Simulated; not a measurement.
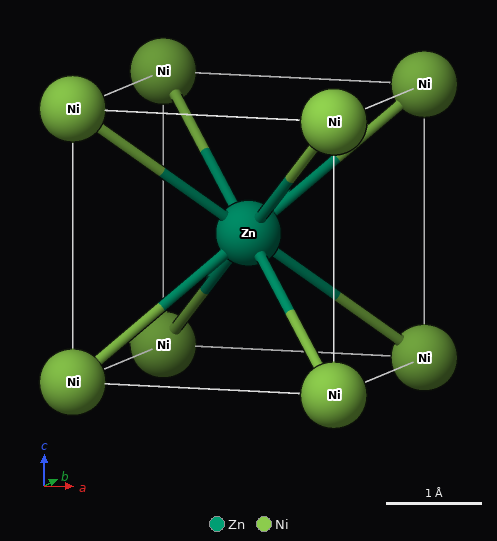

This is crystalline ZnNi (set up in Pm-3m). The picture is a ball-and-stick view of the cell of the calculation, seen slightly off an axis.

Method: DFT, PBE, PAW with the program's default frozen-core files, scalar-relativistic. (plane-wave cutoff 420 eV; k-point mesh 13 × 13 × 13; occupations fermi dirac; smearing width 0.08 eV; collinear spin)

The variant: All lengths are scaled by −0.8 % (volume −2.5 %), the atoms keeping their fractional coordinates. No relaxation follows.

What is the effect?

Among the bonded contacts that change: Ni–Zn 2.519 → 2.497 Å. The space group stays Pm-3m (No. 221). Energy change: −1.5 meV per atom. The pressure goes from −2.5 to 1.1 GPa. All forces vanish by symmetry.

Of two timed runs behind this (inputs of 2 atoms), the shorter took 7.7 s of wall time and the longer 23 s, on one thread (processor not recorded). The program was a development build.
